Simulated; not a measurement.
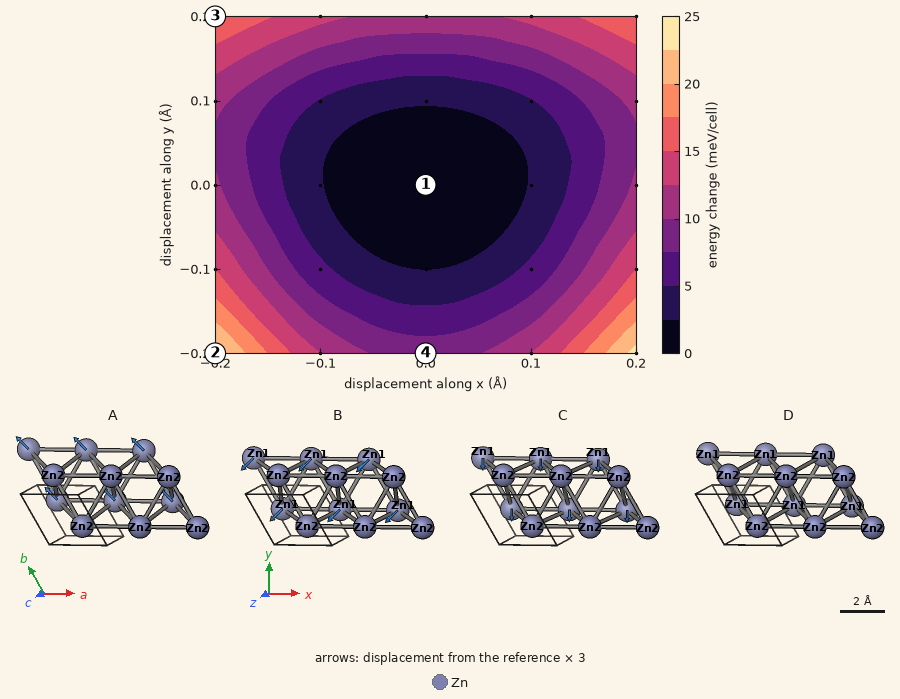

A crystal of Zn (P6_3/mmc): Zn1 (one in each cell of 2 atoms) is moved over the plane of the Cartesian directions x and y, all else fixed. The map is interpolated between the computed points (dots). The frames are shuffled; each belongs to one numbered point. Style: ball-and-stick. Shown: the cell of the calculation, repeated 3 × 2 × 1 with one cell outlined, nearly along the normal of the scanned plane. Blue arrows: displacements from the reference.

Method: DFT PBE, scalar-relativistic, plane waves, PAW. (plane-wave cutoff 420 eV; k-point mesh 24 × 24 × 10; occupations gaussian; smearing width 0.15 eV; no spin polarisation). Energies (free energies at the smearing named) are counted from the cell as listed in its source, which wasn't relaxed.

### Which frame belongs to which numbered point?

Point 1 is frame D, at (0.00, 0.00) and 0.0 meV/cell; 2 is frame B, at (−0.20, −0.20) and 23.3 meV/cell; 3 is frame A, at (−0.20, 0.20) and 17.3 meV/cell; 4 is frame C, at (0.00, −0.20) and 8.8 meV/cell. In pairs of (displacement along x (Å); displacement along y (Å)): the lowest computed point lies at (0.00, 0.00) (0.0 meV/cell), the highest at (−0.20, −0.20), (0.20, −0.20) (23.3 meV/cell).  Over the ranges scanned the energy rises by about as much along both axes.

Time and hardware: 15 of the runs behind this (PBE single point; inputs of 2 atoms) took 7.4 to 56 s of wall time each (median 42 s), on one thread of Arm Neoverse V1 or Arm Neoverse V2. Launch command: `dft run input.yaml --threads 1 --pin off --max-ram 2560MiB --backend cpu --events-out ev --progress --plain --runs-dir out`. The hosts were shared, so the times are rough. The program was a development build.
